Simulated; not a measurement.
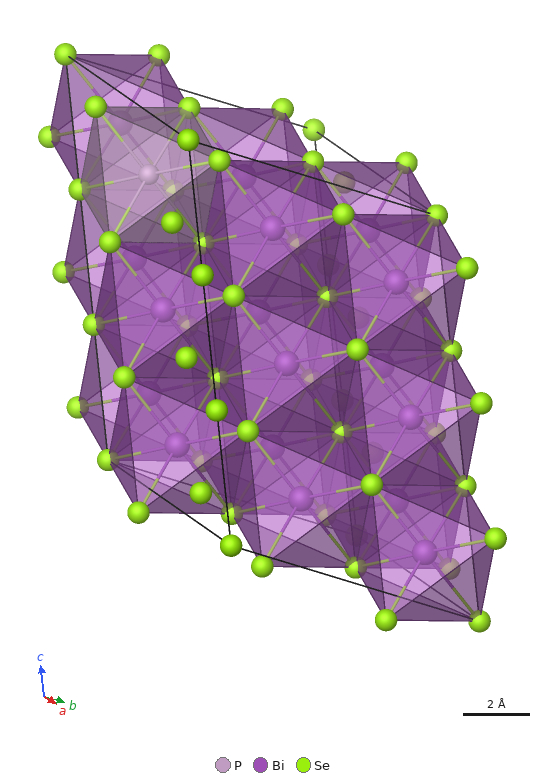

*The structure as given in the input (polyhedral view of the cell of the calculation, seen slightly off an axis; polyhedra are completed across the faces of the cell). An atom can appear more than once, as a periodic image.*

## Geometry relaxation, with input and output: Bi17PSe27 (part 1 of 4)

- system: Bi17PSe27 (defect cell, 45 atoms in the cell)
- method: DFT PBE, scalar-relativistic, plane waves, PAW, no spin polarisation

The structure derives from a Materials Project entry. It belongs to a series of runs on one base structure; here: P on a Bi site (c), charge +0, atoms relaxed at the host's cell.

**Log**
```
Engine: dft, x86_64-unknown-linux-gnu
Pseudopotentials: kind: paw
Pseudopotential: P, paw, valence charge 5, recommended cutoff 420 eV (normal), P.paw
Pseudopotential: Bi, paw, valence charge 15, recommended cutoff 420 eV (normal), Bi.paw
Pseudopotential: Se, paw, valence charge 16, recommended cutoff 420 eV (normal), Se.paw
Functional definition: PBE
  parameter kappa = 0.804
  parameter beta = 0.06672455060314922
  exchange = pbe_x(kappa = kappa, mu = beta*pi^2/3)
  correlation = pbe_c(beta = beta)
Crystal: 45 atoms, lattice volume = 1436.841 Å³
Basis set: ecut = 420 eV, 28041 PW (Γ), exchange–correlation on 180×180×180 points (8 copies of the dense FFT grid, shifted against one another)
Bands: 416, of which v1, the nominal top of the filled ones, is band 346 counted from 1 (345 counted from 0)
Symmetry: 2 space group operations
Space group: Cm (ITA 8), of the structure as read, at distance tolerance 1.1e-4 Å
k-points: 4 of 8 (time reversal used)
Non-local potential: P, projectors of the file, l = 0: 2, l = 1: 2, l = 2: 2
Non-local potential: Bi, projectors of the file, l = 0: 2, l = 1: 2, l = 2: 2, l = 3: 2
Non-local potential: Se, projectors of the file, l = 0: 2, l = 1: 2, l = 2: 3, l = 3: 1
PAW form: soft (Blöchl's): semilocal exchange-correlation on the pseudo side does not see the compensation charge
PAW one-centre angular grid: P, 110 points (default); XC on 64 Gauss nodes
PAW one-centre angular grid: Bi, 590 points (default); XC on 64 Gauss nodes
PAW one-centre angular grid: Se, 590 points (default); XC on 64 Gauss nodes
Initial density: superposition of atomic densities (neutral atoms: chi_scale 0, normalization atom), corrected by the library's trained network
Initial wavefunctions: pseudopotential atomic-orbital guess
Functional: x = pbe(κ = 0.804, μ = 0.2195149727645171), c = pbe(β = 0.06672455060314922)
SCF iter   1: F=—  HF=-359177.413516 eV  |F-HF|=—  |Δ(HF+E_count)|=         —  Δρ=1.60e-3  dr2=9.27e-2  ethr=1.77e-3  ⟨swp⟩=7.8  Hψ=6417  notcnv=0  defer=43
preconditioner: auto → Resta (q_TF=auto, 2.416 Å⁻¹)  ε∞=4.0  [insulator: Δε(μ)=1.037 eV  Ē_g=9.015 eV  σ=0.010 eV  W_gap=1.00  n_scr=338 (ndim 8)  ℏωp=15.6 eV  f_vac=0.120  D(μ)=0.00/eV (n_scr^D=0)  ε∞_Penn≈4.0]
SCF iter   2: F=—  HF=-359177.379476 eV  |F-HF|=—  |Δ(HF+E_count)|=   3.40e-2  Δρ=7.92e-4  dr2=1.59e-2  ethr=1.34e-5  ⟨swp⟩=3.0  Hψ=2886  notcnv=0  defer=260
SCF iter   3: F=—  HF=-359177.379295 eV  |F-HF|=—  |Δ(HF+E_count)|=   1.82e-4  Δρ=4.08e-4  dr2=5.33e-3  ethr=2.30e-6  ⟨swp⟩=2.0  Hψ=1932  notcnv=0  defer=260
SCF iter   4: F=—  HF=-359177.379598 eV  |F-HF|=—  |Δ(HF+E_count)|=   3.03e-4  Δρ=1.73e-4  dr2=1.26e-3  ethr=7.70e-7  ⟨swp⟩=2.0  Hψ=1839  notcnv=0  defer=260
SCF iter   5: F=—  HF=-359177.379702 eV  |F-HF|=—  |Δ(HF+E_count)|=   1.04e-4  Δρ=6.87e-5  dr2=1.45e-4  ethr=1.82e-7  ⟨swp⟩=2.5  Hψ=1722  notcnv=0  defer=260
SCF iter   6: F=—  HF=-359177.379778 eV  |F-HF|=—  |Δ(HF+E_count)|=   7.65e-5  Δρ=3.14e-5  dr2=4.48e-5  ethr=2.09e-8  ⟨swp⟩=3.0  Hψ=2861  notcnv=0  defer=260
SCF iter   7: F=-359177.379789 eV  HF=-359177.379785 eV  |F-HF|=4.12e-6  |Δ(HF+E_count)|=   6.59e-6  Δρ=1.44e-5  dr2=4.26e-6  ethr=2.26e-9  ⟨swp⟩=19.5  Hψ=19938  notcnv=0
SCF 1 converged in 7 iterations: F = -359177.379789 eV  dr2 = 4.26e-6
  greatest PAW one-centre occupation: 1.000 electrons in one spin orbital (limit 2), on the Se atom at site 43 (counted from 0), in its partial waves of l = 2
relax step   1: F+E_penalty+E_count = -359177.37978911 eV  Δ(F+E_penalty+E_count) = +0.000e0 eV  max|allowed force component| = 9.773e-1 eV/Å  Δτ_max = 0.0000 Å  (7 SCF iters, dr2 threshold 1.56e-5 eV, accepted)
Initial density: handed on by an earlier stage of this run
Initial wavefunctions: those handed on with the density
iter 1 solved again at ethr=2.94e-5 eV; its pass at ethr=3.10e-3 eV (dr2=2.03e-1 eV) is discarded
SCF iter   1: F=—  HF=-359178.129497 eV  |F-HF|=—  |Δ(HF+E_count)|=         —  Δρ=3.19e-3  dr2=1.94e-1  ethr=2.94e-5  ⟨swp⟩=2.8  Hψ=5091  notcnv=0  defer=248
preconditioner: auto → Resta (q_TF=auto, 2.416 Å⁻¹)  ε∞=4.0  [insulator: Δε(μ)=1.068 eV  Ē_g=9.038 eV  σ=0.010 eV  W_gap=1.00  n_scr=338 (ndim 8)  ℏωp=15.6 eV  f_vac=0.125  D(μ)=0.00/eV (n_scr^D=0)  ε∞_Penn≈4.0]
SCF iter   2: F=—  HF=-359178.090540 eV  |F-HF|=—  |Δ(HF+E_count)|=   3.90e-2  Δρ=1.53e-3  dr2=2.85e-2  ethr=2.80e-5  ⟨swp⟩=3.0  Hψ=2853  notcnv=0  defer=248
SCF iter   3: F=—  HF=-359178.086475 eV  |F-HF|=—  |Δ(HF+E_count)|=   4.07e-3  Δρ=5.22e-4  dr2=8.60e-3  ethr=4.11e-6  ⟨swp⟩=2.8  Hψ=3026  notcnv=0  defer=248
SCF iter   4: F=—  HF=-359178.086086 eV  |F-HF|=—  |Δ(HF+E_count)|=   3.89e-4  Δρ=2.20e-4  dr2=1.33e-3  ethr=1.24e-6  ⟨swp⟩=2.0  Hψ=2894  notcnv=0  defer=248
SCF iter   5: F=—  HF=-359178.086268 eV  |F-HF|=—  |Δ(HF+E_count)|=   1.82e-4  Δρ=1.15e-4  dr2=7.07e-4  ethr=1.92e-7  ⟨swp⟩=2.8  Hψ=1944  notcnv=0  defer=248
SCF iter   6: F=-359178.086222 eV  HF=-359178.086229 eV  |F-HF|=6.99e-6  |Δ(HF+E_count)|=   3.95e-5  Δρ=3.50e-5  dr2=4.15e-5  ethr=8.63e-9  ⟨swp⟩=20.0  Hψ=20260  notcnv=0
SCF 2 converged in 6 iterations: F = -359178.086222 eV  dr2 = 4.15e-5
  greatest PAW one-centre occupation: 1.000 electrons in one spin orbital (limit 2), on the Se atom at site 42 (counted from 0), in its partial waves of l = 2
relax step   2: F+E_penalty+E_count = -359178.08622174 eV  Δ(F+E_penalty+E_count) = -7.064e-1 eV  max|allowed force component| = 8.227e-1 eV/Å  Δτ_max = 0.1948 Å  (6 SCF iters, dr2 threshold 5.97e-5 eV, accepted)
SCF iter   1: F=—  HF=-359178.544197 eV  |F-HF|=—  |Δ(HF+E_count)|=         —  Δρ=3.67e-3  dr2=2.49e-1  ethr=2.46e-4  ⟨swp⟩=5.0  Hψ=4238  notcnv=0  defer=248
preconditioner: auto → Resta (q_TF=auto, 2.416 Å⁻¹)  ε∞=3.9  [insulator: Δε(μ)=1.091 eV  Ē_g=9.072 eV  σ=0.010 eV  W_gap=1.00  n_scr=338 (ndim 8)  ℏωp=15.6 eV  f_vac=0.129  D(μ)=0.00/eV (n_scr^D=0)  ε∞_Penn≈3.9]
SCF iter   2: F=—  HF=-359178.492235 eV  |F-HF|=—  |Δ(HF+E_count)|=   5.20e-2  Δρ=1.70e-3  dr2=3.62e-2  ethr=3.60e-5  ⟨swp⟩=2.2  Hψ=2453  notcnv=0  defer=248
SCF iter   3: F=—  HF=-359178.487039 eV  |F-HF|=—  |Δ(HF+E_count)|=   5.20e-3  Δρ=5.55e-4  dr2=7.82e-3  ethr=5.24e-6  ⟨swp⟩=3.0  Hψ=2851  notcnv=0  defer=248
SCF iter   4: F=—  HF=-359178.486902 eV  |F-HF|=—  |Δ(HF+E_count)|=   1.37e-4  Δρ=2.37e-4  dr2=2.26e-3  ethr=1.13e-6  ⟨swp⟩=2.2  Hψ=2833  notcnv=0  defer=248
SCF iter   5: F=—  HF=-359178.486904 eV  |F-HF|=—  |Δ(HF+E_count)|=   2.24e-6  Δρ=1.08e-4  dr2=4.51e-4  ethr=3.27e-7  ⟨swp⟩=3.0  Hψ=1853  notcnv=0  defer=248
SCF iter   6: F=—  HF=-359178.486906 eV  |F-HF|=—  |Δ(HF+E_count)|=   2.27e-6  Δρ=3.69e-5  dr2=4.23e-5  ethr=6.51e-8  ⟨swp⟩=3.0  Hψ=2931  notcnv=0  defer=248
SCF iter   7: F=-359178.486921 eV  HF=-359178.486918 eV  |F-HF|=3.68e-6  |Δ(HF+E_count)|=   1.12e-5  Δρ=1.59e-5  dr2=6.37e-6  ethr=6.11e-9  ⟨swp⟩=20.5  Hψ=19865  notcnv=0
SCF 3 converged in 7 iterations: F = -359178.486921 eV  dr2 = 6.37e-6
relax step   3: F+E_penalty+E_count = -359178.48692135 eV  Δ(F+E_penalty+E_count) = -4.007e-1 eV  max|allowed force component| = 2.671e-1 eV/Å  Δτ_max = 0.1951 Å  (7 SCF iters, dr2 threshold 4.23e-5 eV, accepted)
SCF iter   1: F=—  HF=-359178.591999 eV  |F-HF|=—  |Δ(HF+E_count)|=         —  Δρ=2.62e-3  dr2=1.06e-1  ethr=2.12e-4  ⟨swp⟩=5.0  Hψ=2923  notcnv=0  defer=253
preconditioner: auto → Resta (q_TF=auto, 2.416 Å⁻¹)  ε∞=3.9  [insulator: Δε(μ)=1.085 eV  Ē_g=9.105 eV  σ=0.010 eV  W_gap=1.00  n_scr=338 (ndim 8)  ℏωp=15.6 eV  f_vac=0.132  D(μ)=0.00/eV (n_scr^D=0)  ε∞_Penn≈3.9]
SCF iter   2: F=—  HF=-359178.569685 eV  |F-HF|=—  |Δ(HF+E_count)|=   2.23e-2  Δρ=1.20e-3  dr2=1.54e-2  ethr=1.53e-5  ⟨swp⟩=2.8  Hψ=2279  notcnv=0  defer=253
SCF iter   3: F=—  HF=-359178.567706 eV  |F-HF|=—  |Δ(HF+E_count)|=   1.98e-3  Δρ=3.59e-4  dr2=2.33e-3  ethr=2.23e-6  ⟨swp⟩=2.0  Hψ=2822  notcnv=0  defer=253
SCF iter   4: F=—  HF=-359178.567576 eV  |F-HF|=—  |Δ(HF+E_count)|=   1.30e-4  Δρ=1.31e-4  dr2=4.95e-4  ethr=3.37e-7  ⟨swp⟩=2.2  Hψ=2395  notcnv=0  defer=253
SCF iter   5: F=—  HF=-359178.567587 eV  |F-HF|=—  |Δ(HF+E_count)|=   1.05e-5  Δρ=5.76e-5  dr2=1.91e-4  ethr=7.15e-8  ⟨swp⟩=3.0  Hψ=2763  notcnv=0  defer=253
SCF iter   6: F=—  HF=-359178.567581 eV  |F-HF|=—  |Δ(HF+E_count)|=   5.56e-6  Δρ=2.37e-5  dr2=1.85e-5  ethr=2.76e-8  ⟨swp⟩=2.0  Hψ=1734  notcnv=0  defer=253
SCF iter   7: F=-359178.567587 eV  HF=-359178.567586 eV  |F-HF|=1.09e-6  |Δ(HF+E_count)|=   4.95e-6  Δρ=1.05e-5  dr2=3.60e-6  ethr=1.09e-9  ⟨swp⟩=19.0  Hψ=17560  notcnv=0
SCF 4 converged in 7 iterations: F = -359178.567587 eV  dr2 = 3.60e-6
relax step   4: F+E_penalty+E_count = -359178.56758749 eV  Δ(F+E_penalty+E_count) = -8.067e-2 eV  max|allowed force component| = 2.810e-1 eV/Å  Δτ_max = 0.0885 Å  (7 SCF iters, dr2 threshold 7.51e-6 eV, accepted)
SCF iter   1: F=—  HF=-359178.614290 eV  |F-HF|=—  |Δ(HF+E_count)|=         —  Δρ=1.70e-3  dr2=3.78e-2  ethr=7.05e-5  ⟨swp⟩=5.0  Hψ=3237  notcnv=0  defer=248
preconditioner: auto → Resta (q_TF=auto, 2.416 Å⁻¹)  ε∞=3.9  [insulator: Δε(μ)=1.078 eV  Ē_g=9.100 eV  σ=0.010 eV  W_gap=1.00  n_scr=338 (ndim 8)  ℏωp=15.6 eV  f_vac=0.130  D(μ)=0.00/eV (n_scr^D=0)  ε∞_Penn≈3.9]
SCF iter   2: F=—  HF=-359178.607452 eV  |F-HF|=—  |Δ(HF+E_count)|=   6.84e-3  Δρ=8.96e-4  dr2=7.02e-3  ethr=5.46e-6  ⟨swp⟩=2.0  Hψ=2366  notcnv=0  defer=248
SCF iter   3: F=—  HF=-359178.606634 eV  |F-HF|=—  |Δ(HF+E_count)|=   8.18e-4  Δρ=2.92e-4  dr2=2.28e-3  ethr=1.01e-6  ⟨swp⟩=2.0  Hψ=2383  notcnv=0  defer=248
SCF iter   4: F=—  HF=-359178.606559 eV  |F-HF|=—  |Δ(HF+E_count)|=   7.49e-5  Δρ=1.11e-4  dr2=4.48e-4  ethr=3.29e-7  ⟨swp⟩=2.2  Hψ=2425  notcnv=0  defer=248
SCF iter   5: F=—  HF=-359178.606554 eV  |F-HF|=—  |Δ(HF+E_count)|=   5.12e-6  Δρ=4.07e-5  dr2=7.00e-5  ethr=6.48e-8  ⟨swp⟩=3.0  Hψ=2367  notcnv=0  defer=248
SCF iter   6: F=—  HF=-359178.606556 eV  |F-HF|=—  |Δ(HF+E_count)|=   1.80e-6  Δρ=1.68e-5  dr2=8.68e-6  ethr=1.01e-8  ⟨swp⟩=3.0  Hψ=1830  notcnv=0  defer=248
SCF iter   7: F=-359178.606559 eV  HF=-359178.606558 eV  |F-HF|=9.86e-7  |Δ(HF+E_count)|=   2.67e-6  Δρ=7.04e-6  dr2=1.24e-6  ethr=1.20e-9  ⟨swp⟩=17.8  Hψ=16201  notcnv=0
SCF 5 converged in 7 iterations: F = -359178.606559 eV  dr2 = 1.24e-6
relax step   5: F+E_penalty+E_count = -359178.60655925 eV  Δ(F+E_penalty+E_count) = -3.897e-2 eV  max|allowed force component| = 1.863e-1 eV/Å  Δτ_max = 0.1030 Å  (7 SCF iters, dr2 threshold 8.32e-6 eV, accepted)
SCF iter   1: F=—  HF=-359178.625814 eV  |F-HF|=—  |Δ(HF+E_count)|=         —  Δρ=9.59e-4  dr2=1.14e-2  ethr=1.77e-5  ⟨swp⟩=4.0  Hψ=2985  notcnv=0  defer=248
preconditioner: auto → Resta (q_TF=auto, 2.416 Å⁻¹)  ε∞=3.9  [insulator: Δε(μ)=1.078 eV  Ē_g=9.090 eV  σ=0.010 eV  W_gap=1.00  n_scr=338 (ndim 8)  ℏωp=15.6 eV  f_vac=0.128  D(μ)=0.00/eV (n_scr^D=0)  ε∞_Penn≈3.9]
SCF iter   2: F=—  HF=-359178.622983 eV  |F-HF|=—  |Δ(HF+E_count)|=   2.83e-3  Δρ=4.69e-4  dr2=2.25e-3  ethr=1.65e-6  ⟨swp⟩=2.0  Hψ=2816  notcnv=0  defer=248
SCF iter   3: F=—  HF=-359178.622752 eV  |F-HF|=—  |Δ(HF+E_count)|=   2.30e-4  Δρ=1.11e-4  dr2=5.29e-4  ethr=3.25e-7  ⟨swp⟩=2.0  Hψ=2832  notcnv=0  defer=248
SCF iter   4: F=—  HF=-359178.622741 eV  |F-HF|=—  |Δ(HF+E_count)|=   1.15e-5  Δρ=6.59e-5  dr2=1.43e-4  ethr=7.64e-8  ⟨swp⟩=2.0  Hψ=2440  notcnv=0  defer=248
SCF iter   5: F=—  HF=-359178.622747 eV  |F-HF|=—  |Δ(HF+E_count)|=   6.57e-6  Δρ=2.93e-5  dr2=4.03e-5  ethr=2.07e-8  ⟨swp⟩=3.0  Hψ=2312  notcnv=0  defer=248
SCF iter   6: F=-359178.622745 eV  HF=-359178.622744 eV  |F-HF|=9.41e-7  |Δ(HF+E_count)|=   3.53e-6  Δρ=9.15e-6  dr2=1.94e-6  ethr=2.21e-9  ⟨swp⟩=19.5  Hψ=19276  notcnv=0
SCF 6 converged in 6 iterations: F = -359178.622745 eV  dr2 = 1.94e-6
relax step   6: F+E_penalty+E_count = -359178.62274483 eV  Δ(F+E_penalty+E_count) = -1.619e-2 eV  max|allowed force component| = 5.346e-2 eV/Å  Δτ_max = 0.0338 Å  (6 SCF iters, dr2 threshold 1.53e-5 eV, accepted)
SCF iter   1: F=—  HF=-359178.624200 eV  |F-HF|=—  |Δ(HF+E_count)|=         —  Δρ=2.05e-4  dr2=6.87e-4  ethr=6.98e-7  ⟨swp⟩=3.0  Hψ=2826  notcnv=0  defer=249
preconditioner: auto → Resta (q_TF=auto, 2.416 Å⁻¹)  ε∞=3.9  [insulator: Δε(μ)=1.077 eV  Ē_g=9.087 eV  σ=0.010 eV  W_gap=1.00  n_scr=338 (ndim 8)  ℏωp=15.6 eV  f_vac=0.129  D(μ)=0.00/eV (n_scr^D=0)  ε∞_Penn≈3.9]
SCF iter   2: F=—  HF=-359178.624058 eV  |F-HF|=—  |Δ(HF+E_count)|=   1.41e-4  Δρ=9.75e-5  dr2=1.17e-4  ethr=9.92e-8  ⟨swp⟩=2.0  Hψ=2424  notcnv=0  defer=249
SCF iter   3: F=—  HF=-359178.624034 eV  |F-HF|=—  |Δ(HF+E_count)|=   2.41e-5  Δρ=3.22e-5  dr2=4.17e-5  ethr=1.69e-8  ⟨swp⟩=2.0  Hψ=2775  notcnv=0  defer=249
SCF iter   4: F=—  HF=-359178.623687 eV  |F-HF|=—  |Δ(HF+E_count)|=   3.47e-4  Δρ=1.49e-5  dr2=8.59e-6  ethr=6.03e-9  ⟨swp⟩=2.0  Hψ=2279  notcnv=0  defer=249
SCF iter   5: F=—  HF=-359178.623688 eV  |F-HF|=—  |Δ(HF+E_count)|=   2.87e-7  Δρ=7.00e-6  dr2=1.96e-6  ethr=1.24e-9  ⟨swp⟩=3.0  Hψ=2353  notcnv=0  defer=249
SCF iter   6: F=—  HF=-359178.623688 eV  |F-HF|=—  |Δ(HF+E_count)|=   8.08e-8  Δρ=2.43e-6  dr2=1.60e-7  ethr=2.84e-10  ⟨swp⟩=3.0  Hψ=2382  notcnv=0  defer=249
SCF iter   7: F=-359178.623688 eV  HF=-359178.623688 eV  |F-HF|=4.89e-9  |Δ(HF+E_count)|=   6.94e-8  Δρ=1.09e-6  dr2=4.92e-8  ethr=1.45e-11  ⟨swp⟩=16.0  Hψ=14401  notcnv=0
SCF 7 converged in 7 iterations: F = -359178.623688 eV  dr2 = 4.92e-8
relax step   7: F+E_penalty+E_count = -359178.62368770 eV  Δ(F+E_penalty+E_count) = -9.429e-4 eV  max|allowed force component| = 1.716e-2 eV/Å  Δτ_max = 0.0077 Å  (7 SCF iters, accepted)
```

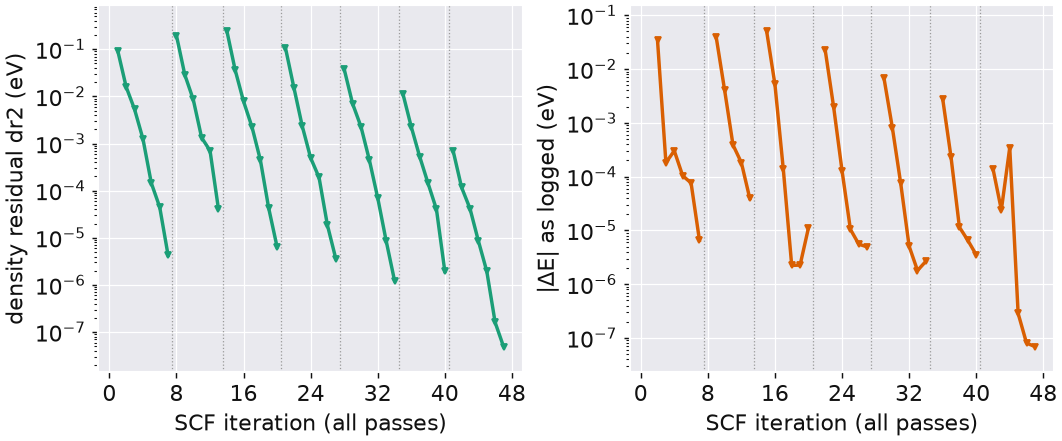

*Convergence of the self-consistent field: density residual dr2 and size of the energy change against the SCF iteration. The dotted lines part the SCF passes of the relaxation: geometry steps, rejected trials and re-solves on a re-selected basis.*

The 7 passes take 6 to 7 iterations each, 47 in all.

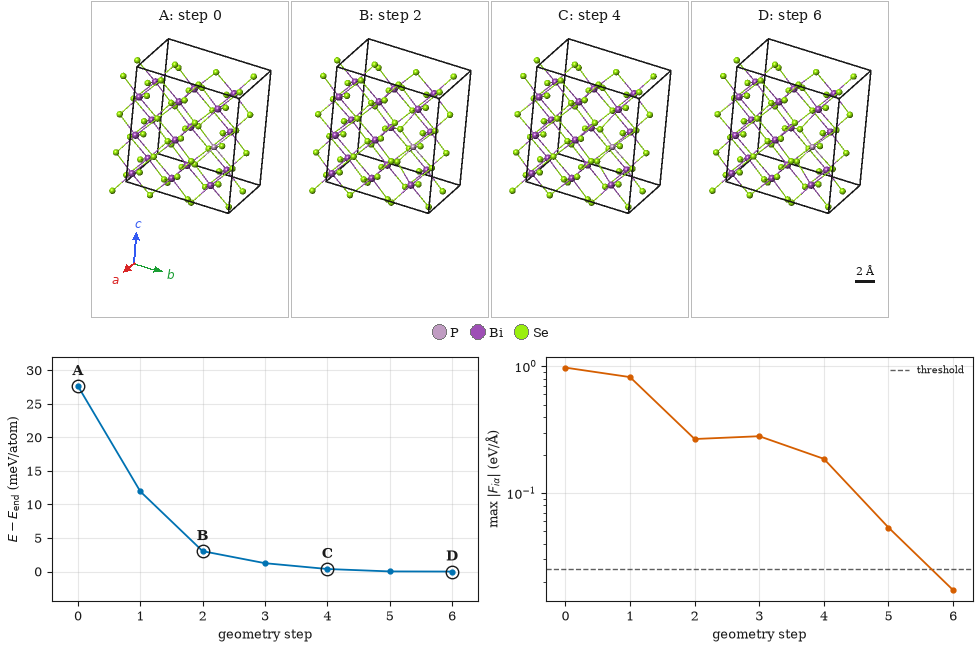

*Frames of the relaxation (ball-and-stick view of the cell of the calculation (origin shifted), with bonded neighbours outside it, seen slightly off an axis) above the curves, on which the letters mark them (the first geometry is step 0 here and step 1 in the log).*

The PBE relaxation behind this (45 atoms in its input) took 14 min (wall time) on 4 threads of virtual AMD Turin (Zen 5), with a peak memory of 6.1 GiB. The command was `dft run input.yaml --threads 4 --pin off --max-ram 10240MiB --backend cpu --events-out ev --progress --plain --runs-dir out`. The machine was shared, and the program was a development build.
